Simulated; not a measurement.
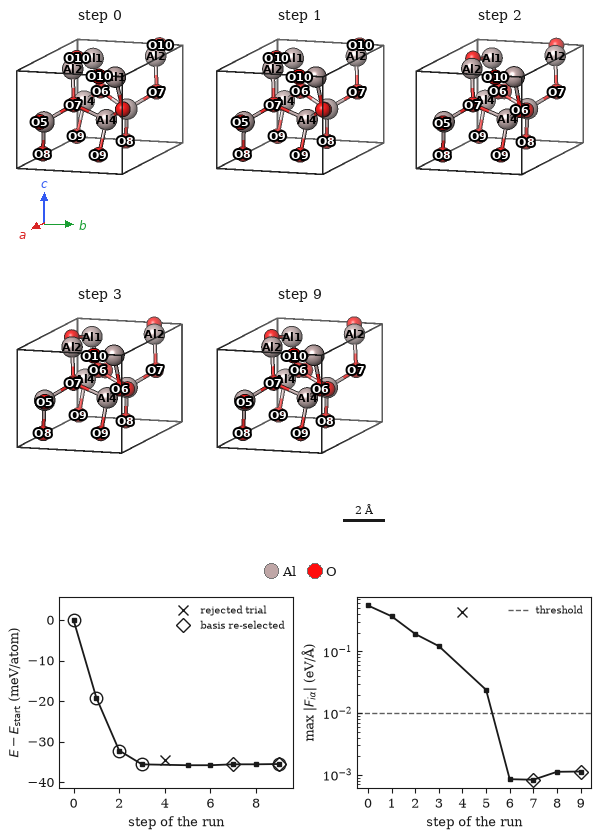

Frames of a relaxation of solid Al2O3 (set up in Cmc2_1), marked on the history of the run. Style: ball-and-stick. Shown: the conventional cell (2 times the calculation's cell), slightly off an axis. Lengths and directions refer to the drawn axes.

Case: relaxed kmesh: [1, 1, 1] Gamma-centred.

All numbers below come from DFT PBE, scalar-relativistic, plane waves, PAW. Set-up: plane-wave cutoff 420 eV; k-point mesh 1 × 1 × 1; occupations gaussian; smearing width 0.02 eV; no spin polarisation; cell and atoms relaxed; force threshold 0.01 eV/Å; at most 60 steps.

> What happens along the run?

The energy falls by 35.5 meV per atom in 6 accepted moves (9 points after the start). Largest force component: 0.56 eV/Å at the start, 0.0011 eV/Å at the end. Pressure: 4.93 GPa at the start and 0.00 GPa at the end. The line search rejected the trial step at point 4 of the run, counted from 0. The SCF was repeated twice at an unchanged geometry on a basis and grid sized afresh for the cell, which shifted the energy by 0.2 meV per atom at most. The largest moves relative to the cell, 0.26 Å, are those of O atoms. By element the largest moves are O 0.26 Å, Al 0.07 Å. Cell: a 9.671 → 9.645 Å (−0.3 %), b 5.504 → 5.477 Å (−0.5 %), c 4.925 → 4.940 Å (+0.3 %). Volume −0.4 %. Among the contacts that change: Al–O 1.799 → 1.835 Å, Al–O 1.787 → 1.822 Å, Al–O 1.785 → 1.796 Å, Al–O 1.682 → 1.689 Å. Bond angles that change, for instance: Al–O–Al 150.5° → 140.3°, O–Al–O 117.4° → 111.7°, O–Al–O 111.6° → 115.4°. The space group stays Cmc2_1 (No. 36). Energy changes below include the shifts from bases selected anew. From step 0 to 1: O atoms move most (0.05 Å), volume +1.1 %, energy −19.2 meV per atom. From step 1 to 2: O atoms move most (0.15 Å), volume +0.2 %, energy −13.0 meV per atom. From step 2 to 3: O atoms move most (0.07 Å), volume −2.3 %, energy −3.4 meV per atom. From step 3 to 9: volume +0.6 %, energy +0.1 meV per atom.

| step | E − E(0), meV/atom | largest force component, eV/Å | pressure, GPa | volume, Å³/atom | note |
| --- | --- | --- | --- | --- | --- |
| 0 | 0.00 | 0.5573 | 4.93 | 13.107 |  |
| 1 | -19.16 | 0.3725 | 2.35 | 13.253 |  |
| 2 | -32.18 | 0.1924 | -1.48 | 13.273 |  |
| 3 | -35.58 | 0.1221 | 0.87 | 12.965 |  |
| 4 | -34.57 | 0.4332 | 0.28 | 13.041 | rejected |
| 5 | -35.80 | 0.0239 | 0.00 | 13.042 |  |
| 6 | -35.80 | 0.0008 | 0.00 | 13.048 |  |
| 7 | -35.58 | 0.0008 | 0.00 | 13.048 | same geometry, new basis |
| 8 | -35.58 | 0.0011 | 0.00 | 13.048 |  |
| 9 | -35.51 | 0.0011 | 0.00 | 13.048 | same geometry, new basis |

The PBE cell relaxation behind this (10 atoms in its input) took 27 s on 2 threads of AMD EPYC (Zen 3), with a peak memory of 0.34 GiB. The command was `dft run input.yaml --threads 2 --pin off --max-ram 5120MiB --backend cpu --events-out ev --progress --plain --runs-dir out`. The host was shared with other jobs. The program was a development build.
